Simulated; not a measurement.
The coordinates of a crystal:

```xyz
8
Lattice="2.5957 0.0000 0.0000 0.0000 7.2489 0.0000 0.0000 0.0000 4.4922" Properties=species:S:1:pos:R:3 pbc="T T T"
B     1.2979    0.0000    2.2463
N     1.2979    0.0000    0.7486
B     1.2979    3.6244    0.0002
N     1.2979    3.6244    2.9947
B     0.0000    0.0000    0.0002
N     0.0000    0.0000    2.9947
B     0.0000    3.6244    2.2463
N     0.0000    3.6244    0.7486
```

> Describe what this structure looks like.

The formula is BN. It belongs to space group Fmm2 (No. 42) and has a face-centred orthorhombic lattice. Cell content 4 B, 4 N; Z = 4. Around each B lie three N in a trigonal planar arrangement at 1.50 Å. About every N there are three B in a trigonal planar arrangement at 1.50 Å. The contacts within bonding distance build BN layers parallel to (010).

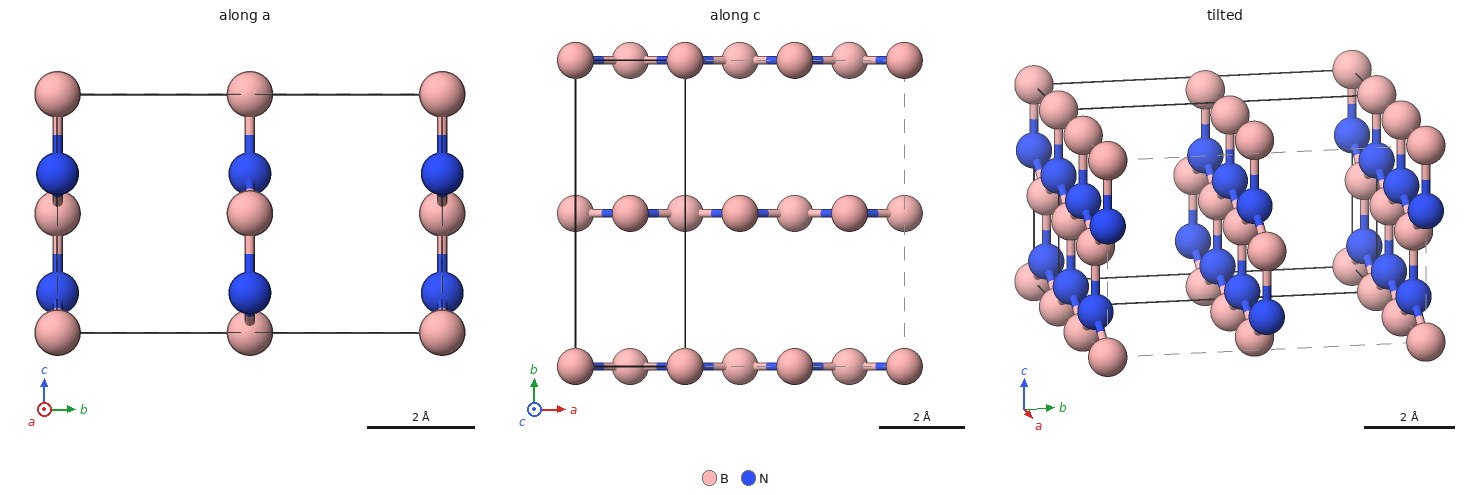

The figure gives a ball-and-stick picture of the atoms, viewed along the a axis, along the c axis and slightly off an axis. A block of 3×1×1 cells is shown, with one conventional unit cell in solid outline.

It goes back to a structure listed in the Materials Project. The cell was then strained or its atoms displaced on purpose. It went into a calculation with the program.

At this level of theory the cell isn't at rest (stretched, at -22 GPa), so its distances can differ from those at equilibrium, the more so the softer the solid.

Timing: the r2SCAN single point behind this (2 atoms in its input) took 7.8 s of wall time on one thread (processor not recorded). Launch command: `dft run input.yaml --threads 1 --pin off --max-ram 1331MiB --backend cpu --events-out ev --progress --plain --runs-dir out`. The program was a development build.
